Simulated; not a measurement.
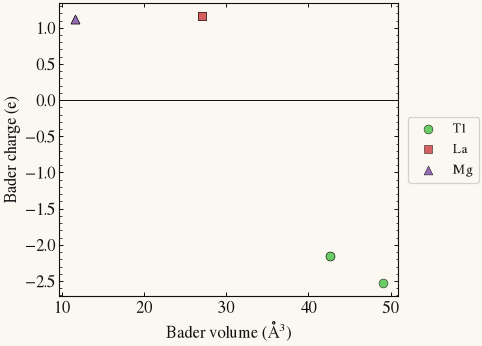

Bader charges of the atoms (positive: electrons lost), against the volumes of their basins.

The input:

```
crystal:
  lattice:
    - [7.791446, 0.0, 0.0]
    - [-3.895723, 6.747593, 0.0]
    - [0.0, 0.0, 4.765217]
  atoms:
    - { symbol: La, position: [0.42374, 0.0, 0.0] }
    - { symbol: La, position: [0.57626, 0.57626, 0.0] }
    - { symbol: La, position: [0.0, 0.42374, 0.0] }
    - { symbol: Mg, position: [0.7552, 0.0, 0.5] }
    - { symbol: Mg, position: [0.2448, 0.2448, 0.5] }
    - { symbol: Mg, position: [0.0, 0.7552, 0.5] }
    - { symbol: Tl, position: [0.0, 0.0, 0.0] }
    - { symbol: Tl, position: [0.6667, 0.3333, 0.5] }
    - { symbol: Tl, position: [0.3333, 0.6667, 0.5] }
  symmetry: { tolerance: 0.0003 }
kpoints:
  mp_grid: { grid: [5, 5, 7], shift: [0, 0, 0] }
  band_path:
    path:
      - [0.0, 0.0, 0.0]
      - [0.5, 1.0e-07, 0.0]
      - [0.33333333, 0.33333344, 0.0]
      - [0.0, 0.0, 0.0]
      - [0.0, 0.0, 0.5]
      - [0.5, 1.0e-07, 0.5]
      - [0.33333333, 0.33333344, 0.5]
      - [0.0, 0.0, 0.5]
      - [0.5, 1.0e-07, 0.5]
      - [0.5, 1.0e-07, 0.0]
      - [0.33333333, 0.33333344, 0.5]
    npoints: 6
magnetization:
  spin_polarized: false
scf:
  occupations: { method: fermi_dirac }
  lower_state_search: "off"
  max_iter: 200
hamiltonian:
  pseudopotentials: { kind: paw }
  xc: pbe
basis:
  ecutwfc: 420
  fft_grid_basis: typed
output:
  forces: true
  stress: true
  eigenvalues: true
  bader: true
  populations: true
  elf: true
  write_potential: true
  volumetric_format: npy
  dos:
    e_range: [-12, 8]
    de: 0.05
    projected: { site_lists: { La: [La], Mg: [Mg], Tl: [Tl] } }
checkpoint:
  read: saved_state
```

What are the charges by element?

The Bader charges are La +1.16 e, Mg +1.12 e and Tl from −2.53 to −2.15 e. Summed over the cell, La gives up most (3.5 e) and Tl takes most (6.8 e).

Are all Tl atoms alike?

The charges of the Tl atoms differ by up to 0.38 e, so they sit on unlike sites.

Which atoms take the most room?

Tl has the largest basins, 44.8 Å³ on average, and Mg the smallest, 11.6 Å³.

Spin-orbit coupling is left out, which matters for Tl.

Run time: the run behind this (9 atoms in its input) took 2.7 min of wall time on one thread (processor not recorded). The program was a development build.
